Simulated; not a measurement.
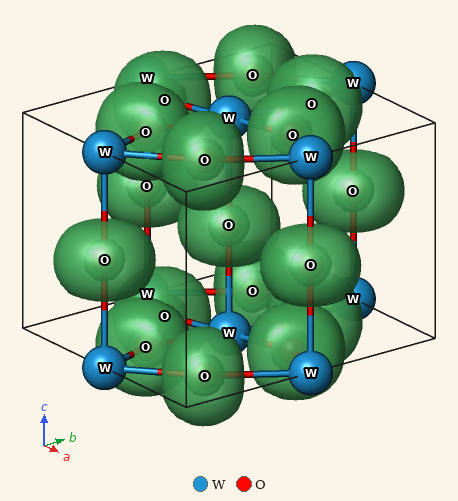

Figure. WO3. Isosurface of the ELF at 0.7 (green), seen slightly off an axis. Core shells and regions of very low density are left out. Sticks mark near contacts.

Space group P6/mmm; a point of a scan over the structure, not its minimum; changed on purpose from its base cell (shift of O7 along [1 2 0], its symmetry partners moved alike: +0.000 A in the relaxed cell; c/a of the conventional cell at fixed volume 0.5308); PAW files of the earlier set (soft_1).

All numbers below come from DFT PBE, scalar-relativistic, plane waves, PAW.

Core electrons are frozen (PAW), and the valence fields are smoothed inside the atomic spheres.

Q: Where are the electrons localised?

A: At this value the surface marks out nine regions wrapped around O (the valence shell of each), counted in one cell of 12 atoms. Regions shared between cells count once. Along the contacts the grid gives the following. W–O (1.90 Å): the ELF peaks at about 0.80 in the valence shell of O, 0.5 Å from its nucleus, and drops to about 0.25 between the two atoms. W–O (1.95 Å): the ELF peaks at about 0.80 in the valence shell of O, 0.6 Å from its nucleus, and drops to about 0.25 between the two atoms.

Q: Does the calculation make it a metal, or give it a gap?

A: It is gapped, with a Kohn–Sham gap of 0.63 eV on the k-point mesh, an upper bound to the gap of this method.

Timing: the PBE single point behind this (12 atoms in its input) needed 12 s of wall time on 4 threads of Arm Neoverse V2, with a peak memory of 0.86 GiB. Launch command: `dft run input.yaml --threads 4 --pin off --max-ram 8192MiB --backend cpu --events-out ev --progress --plain --runs-dir out`. The host was shared with other jobs. The program was a development build.
